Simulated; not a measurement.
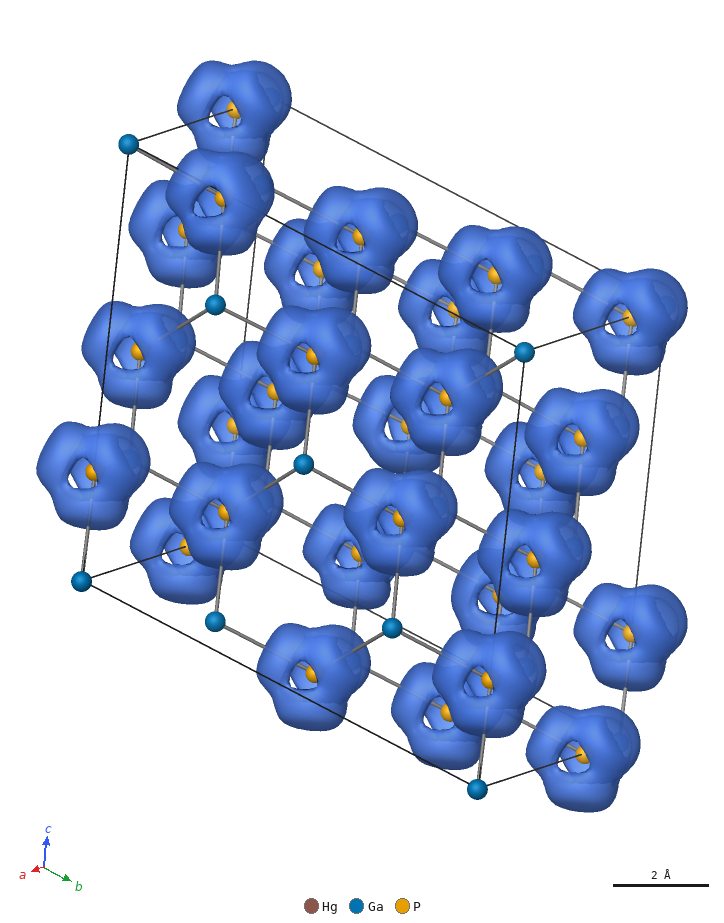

*Ga15HgP16 (cell charge −1, with a compensating background) (cell with a defect). Isosurface of the electron localisation function at 0.75 (blue), seen slightly off an axis. Only the valence region is drawn (cores and ρ < 0.01 e/Å³ removed). Sticks mark near contacts.*

The calculation used DFT PBE, scalar-relativistic, plane waves, PAW.

Question: Where are the electrons localised?

Answer: The surface consists of 16 regions on P in which the atom's valence shell and bonds are merged, counted in one cell of 32 atoms. Regions shared between cells count once. Profiles from the grid: Ga–P (2.34 Å): the ELF peaks at about 0.90 in the valence shell of P, 0.7 Å from its nucleus, and is about 0.75 at the midpoint. Hg–P (2.51 Å): the ELF peaks at about 0.90 in the valence shell of P, 0.8 Å from its nucleus, and drops to about 0.25 between the two atoms.

Run time: the PBE relaxation behind this (32 atoms in its input) needed 24 s of wall time on 8 threads of Arm Neoverse V1, with a peak memory of 1.5 GiB. The host was shared with other jobs. The program was a development build.
